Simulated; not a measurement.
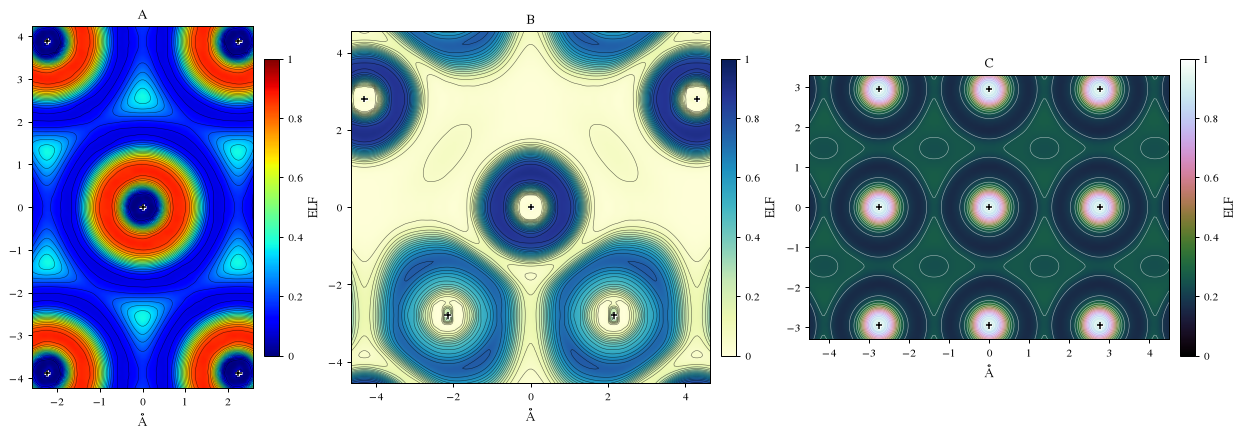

The ELF of 3 systems, each on a plane through atoms (crosses mark nuclei in the plane).

Level of theory: DFT PBE, scalar-relativistic, plane waves, PAW.

System 1: Ba, the (001) plane of the conventional cell. Space group P-3m1; a generated structure, not necessarily the stable one.

System 2: BaTe, the (110) plane of the conventional cell. Space group P6₃/mmc; a generated structure, not necessarily the stable one.

System 3: Cu, the (011) plane of the conventional cell. Space group Fmmm; a structure from a database of computed crystals, not necessarily the ambient phase; changed on purpose from its base cell (strain +0.0250 x Voigt [0, 0, 0, 0, 0, 1], atoms carried along); computed without spin polarisation.

```
Cu
1.0
     0.00000    0.00000    2.75911
     2.91417   -2.91417    0.00000
     2.98795    2.98795    0.00000
Cu
4
Direct
  0.00000 0.00000 0.00000
  0.50000 0.50000 0.00000
  0.00000 0.50000 0.50000
  0.50000 0.00000 0.50000
```

### Which map belongs to which system?

Panel A is system 1, Ba: the plane holds Ba. Ba–Ba (4.49 Å): the ELF is about 0.15 at the midpoint; no localised pair shows between them. Panel B is system 2, BaTe: the plane holds Ba and Te. Ba–Te (3.53 Å): the ELF peaks at about 0.75 in the valence shell of Te, 1.3 Å from its nucleus, and drops to about 0.15 between the two atoms (no localised pair shows between them). Panel C is system 3, Cu: the plane holds Cu. Cu–Cu (2.76 Å): the ELF is about 0.25 at the midpoint: no localised pair shows between them.

Wall times: PBE cell relaxation (4 atoms), 34 s; PBE single point (2 runs), 31 s to 3.1 min each. They ran on one thread of Intel Xeon Platinum 8488C (Sapphire Rapids). Launch command: `dft run input.yaml --threads 1 --pin off --max-ram 2560MiB --backend cpu --events-out ev --progress --plain --runs-dir out`. The times give a sense of scale, and aren't a controlled comparison. The hosts were shared, and the program was a development build.
